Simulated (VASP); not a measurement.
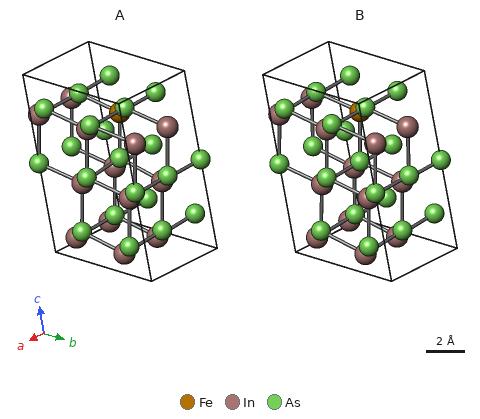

Two geometries of a defect cell of composition In11FeAs12, drawn at one scale. One is the start of a relaxation, the other its converged end. A ball-and-stick model of the cell of the calculation, reduced to other axes (origin shifted), seen slightly off an axis. Lengths and directions refer to the drawn axes.

The calculation used VASP 6.6.1, Kohn-Sham DFT of a periodic cell, PBEsol, DFT+U, VASP PAW PBE potentials, recommended. Settings: plane-wave cutoff 350 eV; k-point mesh 2 × 2 × 2; occupations gaussian; smearing width 0.03 eV; collinear spin; U = 4 eV on Fe d.

**Which one is relaxed?**

Structure A is the relaxed one. The run lets the atoms move in a fixed cell, from a rattled start. An As atom moves most: 0.19 Å roughly along [−1 0 2]. By element the largest moves are As 0.19 Å, In 0.07 Å, Fe 0.07 Å. The cell doesn't change. Among the contacts that change: As–Fe 2.685 → 2.451 Å, As–Fe 2.694 → 2.475 Å, As–Fe 2.633 → 2.489 Å, As–In 2.517 → 2.655 Å. Bond angles that change, for instance: As–In–As 107.8° → 115.4°, As–In–As 109.3° → 116.2°, In–As–In 112.1° → 107.0°. The energy falls by 0.725 eV per cell of the calculation in 12 geometry steps. Largest force component: 1.2 eV/Å at the start, 0.017 eV/Å at the end.

Time and hardware: the PBEsol+U relaxation behind this (24 atoms in its input) took 3 h of wall time on one MPI rank of Intel Xeon 6975P-C (Granite Rapids). Command: `mpirun -np 1 vasp_std > vasp.out`. The host was shared with other jobs.
